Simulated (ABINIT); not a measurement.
# SiO2 (P6_322) in ABINIT: reference runs

Reference runs on SiO2: the cell as given and a disturbed copy.

All numbers are computed with ABINIT 10.8.3 (patched build); they aren't measurements. Logs are shortened: lines on timing, memory, paths and dates and some standing lists are left out, and cuts for length are marked. The log counts tension as positive stress, the text compression.

### 1 The crystal as given

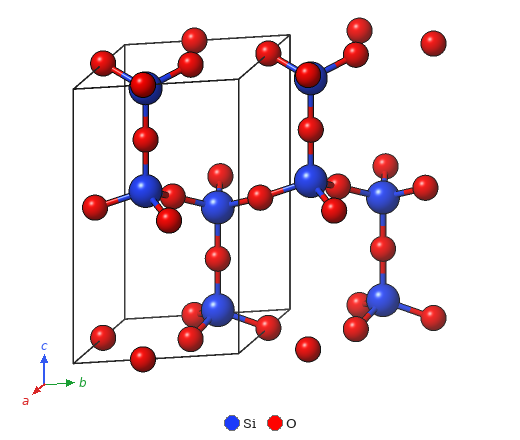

The structure, seen slightly off an axis (silicon blue, oxygen red).

The cell comes from a database or a generator and needn't be the stable form of this composition.

### 2 Single point, PBE

File run.abi:

```
pp_dirpath "./"
pseudos "Si.GGA_PBE-JTH.xml, O.GGA_PBE-JTH.xml"

acell 3*1.0
rprim
     9.5791613548     0.0000000000     0.0000000000
    -4.7895806773     8.2957970802     0.0000000000
     0.0000000000     0.0000000000    16.1731993813
ntypat 2
znucl 14 8
natom 12
typat 1 1 1 1 2 2 2 2 2 2 2 2
xred
     0.3333333333     0.6666666667     0.4371258000
     0.3333333333     0.6666666667     0.0628742000
     0.6666666667     0.3333333333     0.5628742000
     0.6666666667     0.3333333333     0.9371258000
     0.4212587450     0.0000000000     0.0000000000
     0.3333333333     0.6666666667     0.2500000000
     0.6666666667     0.3333333333     0.7500000000
     0.0000000000     0.5787412550     0.5000000000
     0.5787412550     0.5787412550     0.0000000000
     0.5787412550     0.0000000000     0.5000000000
     0.4212587450     0.4212587450     0.5000000000
     0.0000000000     0.4212587450     0.0000000000

ecut 23.0
pawecutdg 45.0
pawxcdev 0
pawovlp 30

kptopt 1
ngkpt 6 6 3
nshiftk 1
shiftk 0.0 0.0 0.0

ixc 11

nband 40
occopt 3
tsmear 0.00183747

nstep 100
tolvrs 1.0e-9

iomode 3
prtwf 0
prtden 0
prteig 0
prtebands 0
```

Potentials or basis: JTH PAW PBE v2.0.

Started as:

```console
> mpirun --bind-to none -np 4 abinit run.abi > log 2>&1
```

run.abo:

```text
.Version 10.8.3 of ABINIT
 Symmetries : space group P6_3 2 2 (#182); Bravais hP (primitive hexag.)
================================================================================
 Values of the parameters that define the memory need of the present run
     intxc =       0    ionmov =       0      iscf =      17    lmnmax =       8
     lnmax =       4     mgfft =      72  mpssoang =       2    mqgrid =    4884
     natom =      12  nloc_mem =       2    nspden =       1   nspinor =       1
    nsppol =       1      nsym =      12    n1xccc =       1    ntypat =       2
    occopt =       3   xclevel =       2
       mpw =        6800          nfft =      145800          nkpt =          14
Pmy_natom=         3
 PAW method is used; the additional fine FFT grid is defined by:
   mgfftf=       100    nfftf =    360000
================================================================================
================================================================================

--------------------------------------------------------------------------------
------------- Echo of variables that govern the present computation ------------
--------------------------------------------------------------------------------
 -outvars: echo values of preprocessed input variables --------
            acell      1.0000000000E+00  1.0000000000E+00  1.0000000000E+00 Bohr
              amu      2.80855000E+01  1.59994000E+01
             ecut      2.30000000E+01 Hartree
              ixc          11
         kptrlatt        6    0    0      0    6    0      0    0    3
          kptrlen      4.85195981E+01
            natom          12
            nband          40
            ngfft          45      45      72
          ngfftdg          60      60     100
             nkpt          14
            nstep         100
             nsym          12
           ntypat           2
           occopt           3
        pawecutdg      4.50000000E+01 Hartree
          pawovlp      3.0000000000E+01
         pawxcdev           0
           prtden           0
        prtebands           0
           prteig           0
            prtwf           0
            rprim      9.5791613548E+00  0.0000000000E+00  0.0000000000E+00
                      -4.7895806773E+00  8.2957970802E+00  0.0000000000E+00
                       0.0000000000E+00  0.0000000000E+00  1.6173199381E+01
          spgroup         182
           tolvrs      1.00000000E-09
           tsmear      1.83747000E-03 Hartree
            typat      1  1  1  1  2  2  2  2  2  2  2  2
           useylm           1
           xangst      3.5278482602E-11  2.9266311721E+00  3.7411361473E+00
                       3.5278482602E-11  2.9266311721E+00  5.3810811980E-01
                       2.5345369426E+00  1.4633155860E+00  4.8173523869E+00
                       2.5345369426E+00  1.4633155860E+00  8.0203804144E+00
                       2.1353917031E+00  0.0000000000E+00  0.0000000000E+00
                       3.5278482602E-11  2.9266311721E+00  2.1396221335E+00
                       2.5345369426E+00  1.4633155860E+00  6.4188664006E+00
                      -1.4668410909E+00  2.5406432962E+00  4.2792442671E+00
                       1.4668410910E+00  2.5406432962E+00  0.0000000000E+00
                       2.9336821819E+00  0.0000000000E+00  4.2792442671E+00
                       1.0676958516E+00  1.8493034620E+00  4.2792442671E+00
                      -1.0676958515E+00  1.8493034620E+00  0.0000000000E+00
            xcart      6.6666670255E-11  5.5305313868E+00  7.0697227181E+00
                       6.6666670255E-11  5.5305313868E+00  1.0168769725E+00
                       4.7895806774E+00  2.7652656934E+00  9.1034766632E+00
                       4.7895806774E+00  2.7652656934E+00  1.5156322409E+01
                       4.0353054905E+00  0.0000000000E+00  0.0000000000E+00
                       6.6666670255E-11  5.5305313868E+00  4.0432998453E+00
                       4.7895806774E+00  2.7652656934E+00  1.2129899536E+01
                      -2.7719279321E+00  4.8011200134E+00  8.0865996907E+00
                       2.7719279322E+00  4.8011200134E+00  0.0000000000E+00
                       5.5438558643E+00  0.0000000000E+00  8.0865996907E+00
                       2.0176527453E+00  3.4946770668E+00  8.0865996907E+00
                      -2.0176527452E+00  3.4946770668E+00  0.0000000000E+00
[... 223 lines left out ...]
   10      0.00252553302331    -0.00000000000003    -0.00000000000000
   11     -0.00126276651166    -0.00218717575627    -0.00000000000000
   12      0.00126276651166    -0.00218717575630    -0.00000000000000
 frms,max,avg= 1.0324989E-03 2.5255330E-03   0.000E+00  0.000E+00  0.000E+00 h/b

 cartesian forces (eV/Angstrom) at end:
    1     -0.00000000000000    -0.00000000000000     0.00845112944818
    2     -0.00000000000000    -0.00000000000000    -0.00845112944818
    3     -0.00000000000000    -0.00000000000000    -0.00845112944818
    4     -0.00000000000000    -0.00000000000000     0.00845112944818
    5     -0.12986812962665     0.00000000000157    -0.00000000000000
    6     -0.00000000000000    -0.00000000000000    -0.00000000000000
    7     -0.00000000000000    -0.00000000000000    -0.00000000000000
    8     -0.06493406481332     0.11246909939952    -0.00000000000000
    9      0.06493406481332     0.11246909939796    -0.00000000000000
   10      0.12986812962665    -0.00000000000157    -0.00000000000000
   11     -0.06493406481332    -0.11246909939796    -0.00000000000000
   12      0.06493406481332    -0.11246909939952    -0.00000000000000
 frms,max,avg= 5.3093229E-02 1.2986813E-01   0.000E+00  0.000E+00  0.000E+00 e/A
 length scales=  1.000000000000  1.000000000000  1.000000000000 bohr
              =  0.529177210544  0.529177210544  0.529177210544 angstroms
 Fermi (or HOMO) energy (hartree) =   0.11085   Average Vxc (hartree)=  -0.28740
 Eigenvalues (hartree) for nkpt=  14  k points:
 kpt#   1, nband= 40, wtk=  0.00926, kpt=  0.0000  0.0000  0.0000 (reduced coord)
  -0.73592   -0.72103   -0.68440   -0.66037   -0.65986   -0.65986   -0.65945   -0.65945
  -0.38082   -0.33516   -0.26250   -0.23505   -0.23374   -0.23374   -0.22659   -0.22659
  -0.13266   -0.11527   -0.11527   -0.10319   -0.10319   -0.09344   -0.09103   -0.09103
  -0.09003   -0.09003   -0.05102   -0.05102   -0.04620   -0.04437   -0.02203   -0.02203
   0.18433    0.26656    0.28454    0.30515    0.32417    0.32417    0.33787    0.35406
      occupation numbers for kpt#   1
   2.00000    2.00000    2.00000    2.00000    2.00000    2.00000    2.00000    2.00000
   2.00000    2.00000    2.00000    2.00000    2.00000    2.00000    2.00000    2.00000
   2.00000    2.00000    2.00000    2.00000    2.00000    2.00000    2.00000    2.00000
   2.00000    2.00000    2.00000    2.00000    2.00000    2.00000    2.00000    2.00000
   0.00000    0.00000    0.00000    0.00000    0.00000    0.00000    0.00000    0.00000
 prteigrs : prtvol=0 or 1, do not print more k-points.

--- !EnergyTerms
iteration_state     : {dtset: 1, }
comment             : Components of total free energy in Hartree
kinetic             :  6.91605927584926E+01
hartree             :  6.87978310188726E+01
xc                  : -3.36924695234963E+01
Ewald energy        : -7.10931591097811E+01
psp_core            :  2.77188596247554E+00
local_psp           : -1.97472716477436E+02
PAW spherical_terms :  1.57621263327848E+01
internal            : -1.45765909038087E+02
'-kT*entropy'       :  5.01309386418831E-15
total_energy        : -1.45765909038087E+02
total_energy_eV     : -3.96649245233193E+03
...

--- !EnergyTermsDC
iteration_state     : {dtset: 1, }
comment             : '"Double-counting" decomposition of free energy'
band_energy         : -1.77574952663653E+01
Ewald energy        : -7.10931591097811E+01
psp_core            :  2.77188596247554E+00
xc_dc               : -6.43114946358118E+01
PAW spherical_terms :  4.62435848049143E+00
internal            : -1.45765904568991E+02
'-kT*entropy'       :  5.01309386418831E-15
total_energy_dc     : -1.45765904568991E+02
total_energy_dc_eV  : -3.96649233072163E+03
...

--- !EnergyTermsWithPAWCore
iteration_state     : {dtset: 1, }
comment             : 'Components of total free energy, including PAW core contributions'
Total energy        : -1.76285939422303E+03
Total energy DC     : -1.76285938975393E+03
Total energy (eV)   : -4.79698478735588E+04
Total energy DC (eV): -4.79698477519485E+04
...

 Cartesian components of stress tensor (hartree/bohr^3)
  sigma(1 1)= -8.32722802E-05  sigma(3 2)=  0.00000000E+00
  sigma(2 2)= -8.32722802E-05  sigma(3 1)=  0.00000000E+00
  sigma(3 3)= -8.24546083E-05  sigma(2 1)= -2.49939255E-14

-Cartesian components of stress tensor (GPa)         [Pressure=  2.4419E+00 GPa]
- sigma(1 1)= -2.44995507E+00  sigma(3 2)=  0.00000000E+00
- sigma(2 2)= -2.44995507E+00  sigma(3 1)=  0.00000000E+00
- sigma(3 3)= -2.42589833E+00  sigma(2 1)= -7.35346677E-10

== END DATASET(S) ==============================================================
================================================================================

 -outvars: echo values of variables after computation  --------
            acell      1.0000000000E+00  1.0000000000E+00  1.0000000000E+00 Bohr
           etotal     -1.4576590457E+02
            fcart     -3.6140014848E-20 -7.2280128214E-20  1.6434830137E-04
                      -3.6140058024E-20 -7.2280136523E-20 -1.6434830137E-04
                      -3.6140158768E-20 -7.2280161451E-20 -1.6434830137E-04
                      -3.6140101200E-20 -7.2280161451E-20  1.6434830137E-04
                      -2.5255330233E-03  3.0443650821E-14 -2.2587545926E-21
                      -3.6140072388E-20 -7.2280144849E-20 -2.2587545260E-21
                      -3.6140072444E-20 -7.2280144816E-20 -2.2587545260E-21
                      -1.2627665117E-03  2.1871757563E-03 -2.2587545926E-21
                       1.2627665117E-03  2.1871757563E-03 -2.2587545260E-21
                       2.5255330233E-03 -3.0443144860E-14 -2.2587544594E-21
                      -1.2627665117E-03 -2.1871757563E-03 -2.2587545260E-21
                       1.2627665117E-03 -2.1871757563E-03 -2.2587544594E-21
            rprim      9.5791613548E+00  0.0000000000E+00  0.0000000000E+00
                      -4.7895806773E+00  8.2957970802E+00  0.0000000000E+00
                       0.0000000000E+00  0.0000000000E+00  1.6173199381E+01
           strten     -8.3272280207E-05 -8.3272280204E-05 -8.2454608289E-05
                       0.0000000000E+00  0.0000000000E+00 -2.4993925541E-14
           xangst      3.5278482602E-11  2.9266311721E+00  3.7411361473E+00
                       3.5278482602E-11  2.9266311721E+00  5.3810811980E-01
                       2.5345369426E+00  1.4633155860E+00  4.8173523869E+00
                       2.5345369426E+00  1.4633155860E+00  8.0203804144E+00
                       2.1353917031E+00  0.0000000000E+00  0.0000000000E+00
                       3.5278482602E-11  2.9266311721E+00  2.1396221335E+00
                       2.5345369426E+00  1.4633155860E+00  6.4188664006E+00
                      -1.4668410909E+00  2.5406432962E+00  4.2792442671E+00
                       1.4668410910E+00  2.5406432962E+00  0.0000000000E+00
                       2.9336821819E+00  0.0000000000E+00  4.2792442671E+00
                       1.0676958516E+00  1.8493034620E+00  4.2792442671E+00
                      -1.0676958515E+00  1.8493034620E+00  0.0000000000E+00
             xred      3.3333333333E-01  6.6666666667E-01  4.3712580000E-01
                       3.3333333333E-01  6.6666666667E-01  6.2874200000E-02
                       6.6666666667E-01  3.3333333333E-01  5.6287420000E-01
                       6.6666666667E-01  3.3333333333E-01  9.3712580000E-01
                       4.2125874500E-01  0.0000000000E+00  0.0000000000E+00
                       3.3333333333E-01  6.6666666667E-01  2.5000000000E-01
                       6.6666666667E-01  3.3333333333E-01  7.5000000000E-01
                       1.1864940509E-27  5.7874125500E-01  5.0000000000E-01
                       5.7874125500E-01  5.7874125500E-01  0.0000000000E+00
                       5.7874125500E-01  0.0000000000E+00  5.0000000000E-01
                       4.2125874500E-01  4.2125874500E-01  5.0000000000E-01
                      -1.1784482860E-27  4.2125874500E-01  0.0000000000E+00
 Calculation completed.
```

It took 2.4 min on 4 MPI ranks of Arm Neoverse N1, shared host; peak memory 0.8 GiB.

What came out:

- Free energy: -3966.4923 eV
- Pressure: 2.4 GPa
- Largest force: 0.130 eV/Å
- Band gap on the k mesh: 5.60 eV, indirect (least direct gap 5.62 eV)

Forces on the atoms (eV/Å):
```
Si   0.000  0.000  0.008
Si   0.000  0.000 -0.008
Si   0.000  0.000 -0.008
Si   0.000  0.000  0.008
O   -0.130  0.000  0.000
O    0.000  0.000  0.000
O    0.000  0.000  0.000
O   -0.065  0.112  0.000
O    0.065  0.112  0.000
O    0.130  0.000  0.000
O   -0.065 -0.112  0.000
O    0.065 -0.112  0.000
```

Caveat: an odd mesh through Γ misses points on the zone boundary, where band edges often lie; the atomic spheres overlap.

### 3 Single point, PBE (atoms moved at random, drawn with an rms of 0.05 Å)

File run.abi:

```
# Pseudopotentials
pp_dirpath "./"
pseudos "Si.GGA_PBE-JTH.xml, O.GGA_PBE-JTH.xml"

# Structure
acell 3*1.0
rprim
     9.5791613548     0.0000000000     0.0000000000
    -4.7895806773     8.2957970802     0.0000000000
     0.0000000000     0.0000000000    16.1731993813
ntypat 2
znucl 14 8
natom 12
typat 1 1 1 1 2 2 2 2 2 2 2 2
xcart
     0.0192650153     2.9384240344     3.7273929289
     0.0140286620     2.9770731257     0.5385942423
     2.5264010807     1.4308153478     4.7881919080
     2.4961716585     1.4365003289     7.9850270154
     2.0745463688    -0.0199084086    -0.0108179295
     0.0198707697     2.9765243823     2.1634917595
     2.5398366610     1.4350692063     6.4548548493
    -1.4468100002     2.5713849756     4.3152669483
     1.4405623666     2.5665165247     0.0044760895
     2.9274586031    -0.0255889997     4.2556057247
     1.0535132299     1.8840905208     4.2330797828
    -1.0726591219     1.8299624772     0.0280718424 Angstrom
chkprim 0
chksymtnons 0
tolsym 1.0e-6

# Plane-wave basis
ecut 23.0
pawecutdg 45.0
pawxcdev 0
pawovlp 30

# k points
kptopt 1
ngkpt 6 6 3
nshiftk 1
shiftk 0.0 0.0 0.0

# Exchange and correlation
ixc 11

# Bands and occupations
nband 40
occopt 3
tsmear 0.00183747

# SCF cycle
nstep 100
tolvrs 1.0e-9

# Output
iomode 3
prtwf 0
prteig 0
prtebands 0
enunit 1
prtden 1
prtvha 1
prtvclmb 1
prtpot 1
```

Potentials or basis: JTH PAW PBE v2.0.

Started as:

```console
> mpirun --bind-to none -np 4 abinit run.abi > log 2>&1
```

Wall time 15 min (4 MPI ranks of Arm Neoverse N1, shared host); peak memory 1 GiB.

It converged, with:

* Free energy: -3966.0068 eV
* Pressure: 2.7 GPa
* Largest force: 4.403 eV/Å
* Band gap on the k mesh: 5.38 eV, indirect (least direct gap 5.40 eV)

Forces in eV/Å, atoms in the order of the input:
```
Si  -1.771 -0.522 -0.049
Si  -1.621 -2.246  0.746
Si   0.281  1.433  0.814
Si   0.930  1.250  3.677
O   -0.365  1.446 -0.436
O   -0.104  0.043 -1.904
O   -0.219 -0.086 -4.397
O   -0.970 -0.932  0.266
O    1.556 -0.757 -0.742
O    0.501  2.107  0.888
O    2.268 -1.921  1.188
O   -0.485  0.185 -0.052
```

Stress tensor (GPa, compression positive):
```
-0.39 -2.43 -0.26
-2.43  4.33 -0.65
-0.26 -0.65  4.31
```

Levels at points of the mesh, in eV from the valence-band top:
| k point | band 29 | band 30 | band 31 | band 32 | band 33 | band 34 | band 35 | band 36 |
| --- | --- | --- | --- | --- | --- | --- | --- | --- |
| (0.00, 0.00, 0.00) | -0.78 | -0.60 | -0.23 | -0.02 | 5.38 | 7.58 | 8.11 | 8.72 |
| (0.50, 0.00, 0.00) | -1.15 | -0.91 | -0.65 | -0.23 | 7.55 | 8.10 | 8.70 | 8.84 |
| (0.00, 0.50, 0.00) | -1.02 | -0.81 | -0.53 | 0.00 | 7.58 | 8.04 | 8.65 | 8.95 |
| (0.50, 0.50, 0.00) | -0.98 | -0.82 | -0.62 | -0.08 | 7.60 | 8.09 | 8.65 | 8.96 |

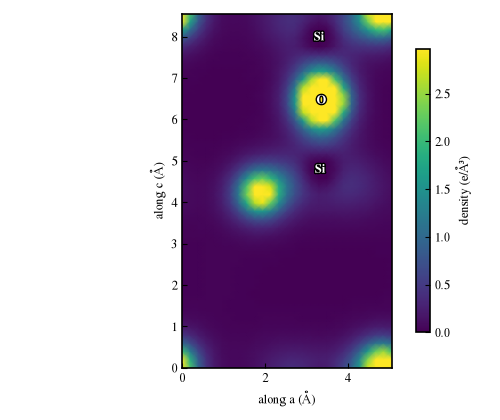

Electron density as the program wrote it (valence pseudo-density with compensation charges) in the ac plane at y = 0.326 (fractional), which holds Si and O.

Caveat: an odd mesh through Γ misses points on the zone boundary, where band edges often lie; the atomic spheres overlap.
